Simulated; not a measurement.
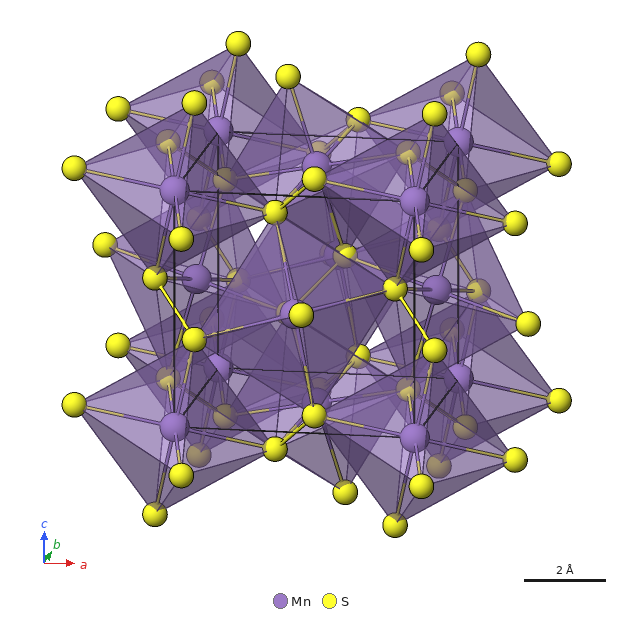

The crystal in a polyhedral representation, seen slightly off an axis. One conventional unit cell is outlined, and atoms on its boundary appear in each equivalent place. Some atoms of the next cells are drawn as well.

Cell parameters: a = 6.075 Å, b = 6.075 Å, c = 6.075 Å, α = 90.00°, β = 90.00°, γ = 90.00°.

The composition is MnS$_{2}$.

**State the space group and its number.**

Pa-3 (No. 205), with Mn on 4a and S on 8c.

**What structure family is shown?**

Pyrite.

**What are the neighbours of S?**

Three Mn and one S in a distorted tetrahedral arrangement (about 2.6 Å to Mn, 2.1 Å to S).

**Describe the environment of the Mn atoms.**

Each Mn has six S in an octahedral arrangement at about 2.6 Å.

**Does the bonding give isolated units, chains, sheets or a framework?**

The bonds build a three-dimensional framework.

**Name the polyhedra and say how they connect.**

The polyhedra are MnS6 octahedra; they share corners.

Its origin is a structure as deposited in the Crystallography Open Database. It is drawn as it came out of a relaxation with the program, DFT PBE, scalar-relativistic, plane waves, PAW.

The PBE cell relaxation behind this (12 atoms in its input) took 5.3 min on one thread of Arm Neoverse V2, with a peak memory of 0.92 GiB. Launch command: `dft run input.yaml --threads 1 --pin off --max-ram 2560MiB --backend cpu --events-out ev --progress --plain --runs-dir out`. The host was shared, so the time is rough. The program was a development build.
